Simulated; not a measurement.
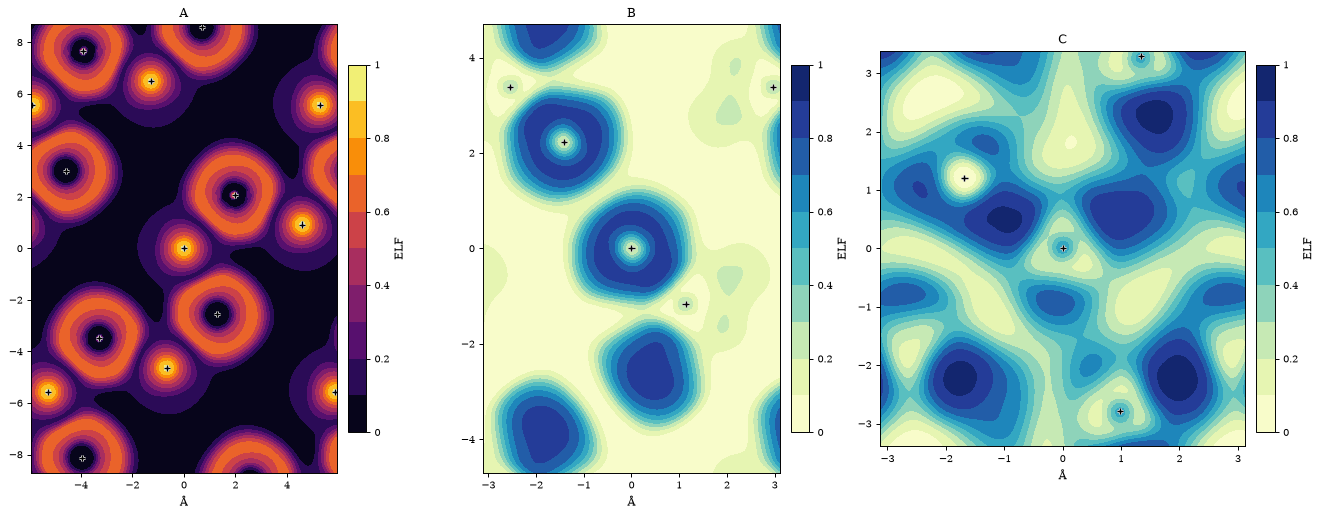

The ELF of 3 systems, each on a plane through atoms (crosses mark nuclei in the plane).

Theory: DFT PBE, scalar-relativistic, plane waves, PAW.

System 1: SiC (amorphous cell), the (001) plane of the calculation cell. 

```
CELL_PARAMETERS angstrom
5.54406 0.17123 -0.21599
0.16713 6.07928 0.06103
-0.21416 0.03771 5.22936
ATOMIC_POSITIONS crystal
Si 0.40312 0.15877 0.68528
Si 0.89997 0.97645 0.67859
Si 0.54402 0.43593 0.07313
Si 0.00363 0.70360 0.14633
Si 0.62608 0.44845 0.55148
Si 0.20951 0.24569 0.13627
Si 0.36274 0.89729 0.30454
Si 0.41608 0.72228 0.75209
C 0.08077 0.23164 0.78443
C 0.98381 0.45967 0.64098
C 0.68931 0.90164 0.15979
C 0.06761 0.68233 0.78023
C 0.80615 0.29001 0.25263
C 0.01020 0.43467 0.34159
C 0.61612 0.94908 0.87563
C 0.81352 0.06303 0.32768
```

System 2: CdTe, the (11̄0) plane of the calculation cell. Space group P6₃mc; a structure from a database of computed crystals, not necessarily the ambient phase.

```xyz
36
Lattice="0.0000 8.1003 7.6655 -7.0151 -4.0502 7.6655 7.0151 -4.0502 7.6655" Properties=species:S:1:pos:R:3 pbc="T T T"
Cd   -2.3383   -1.3500    7.6673
Cd    2.3383   -1.3500   15.3327
Cd    2.3383   -1.3500    7.6673
Cd    0.0000   -5.4002   15.3327
Cd    0.0000    2.7001    7.6673
Cd    0.0000    2.7001   15.3327
Cd    4.6767    2.7001   15.3327
Cd   -2.3383   -1.3500   15.3327
Cd   -4.6767    2.7001   15.3327
Cd    0.0000   -2.7001   11.4998
Cd   -2.3383    1.3500   11.4998
Cd    4.6768   -2.7001   11.4999
Cd   -4.6768   -2.7001   11.4999
Cd    2.3383    1.3500   11.4998
Cd    2.3384    1.3501   19.1654
Cd    0.0000    5.4003   11.4999
Cd    0.0000   -2.7002   19.1654
Cd   -2.3384    1.3501   19.1654
Te   -2.3383   -1.3500   10.5384
Te   -4.6767    2.7001   10.5384
Te    2.3383   -1.3500   10.5384
Te    0.0000    2.7001    2.8729
Te    0.0000    2.7001   10.5384
Te    0.0000   -5.4002   10.5384
Te   -2.3383   -1.3500    2.8729
Te    4.6767    2.7001   10.5384
Te    2.3383   -1.3500    2.8729
Te    0.0000   -2.7002   14.3711
Te   -2.3384    1.3501   14.3711
Te   -2.3383    1.3500    6.7055
Te    2.3383    1.3500    6.7055
Te    2.3384    1.3501   14.3711
Te   -4.6768   -2.7001    6.7056
Te    0.0000   -2.7001    6.7055
Te    0.0000    5.4003    6.7056
Te    4.6768   -2.7001    6.7056
```

System 3: SiO$_{2}$, the (110) plane of the conventional cell. Space group P3₁21; a structure from a database of computed crystals, not necessarily the ambient phase.

```cif
data_structure
_symmetry_space_group_name_H-M 'P 1'
_symmetry_Int_Tables_number 1
_cell_length_a 5.0200
_cell_length_b 5.0200
_cell_length_c 5.5095
_cell_angle_alpha 90.000
_cell_angle_beta 90.000
_cell_angle_gamma 120.000
_cell_volume 120.24
loop_
_atom_site_label
_atom_site_type_symbol
_atom_site_fract_x
_atom_site_fract_y
_atom_site_fract_z
_atom_site_occupancy
Si1 Si 0.52347 0.52347 0.00000 1
Si2 Si 0.00000 0.47653 0.66667 1
Si3 Si 0.47653 0.00000 0.33333 1
O1 O 0.25576 0.41446 0.79457 1
O2 O 0.58554 0.84130 0.12791 1
O3 O 0.15870 0.74424 0.46124 1
O4 O 0.41446 0.25576 0.20543 1
O5 O 0.74424 0.15870 0.53876 1
O6 O 0.84130 0.58554 0.87209 1
```

### Which map belongs to which system?

Panel A is system 2, CdTe: the plane holds Cd and Te. Cd–Te (2.87 Å): the ELF is about 0.50 at the midpoint and 0.15 at its lowest between the atoms. Panel B is system 3, SiO$_{2}$: the plane holds Si and O. Si–O (1.63 Å): the ELF peaks at about 0.85 between the atoms, as expected for a polar covalent bond. Panel C is system 1, SiC: the plane holds Si and C.

Wall-clock times: PBE cell relaxation (9 atoms), 42 s on 2 threads; PBE single point (2 runs, 16 to 36 atoms), 63 s to 1.7 min each on 2 to 4 threads. They ran on Arm Neoverse V2 or Intel Xeon at 2.5 GHz (Skylake/Cascade Lake). Launch command of the longest: `dft run input.yaml --threads 2 --pin off --max-ram 5120MiB --backend cpu --events-out ev --progress --plain --runs-dir out`. Each time covers all that its run computed. The hosts were shared, so the times are rough. The program was a development build.
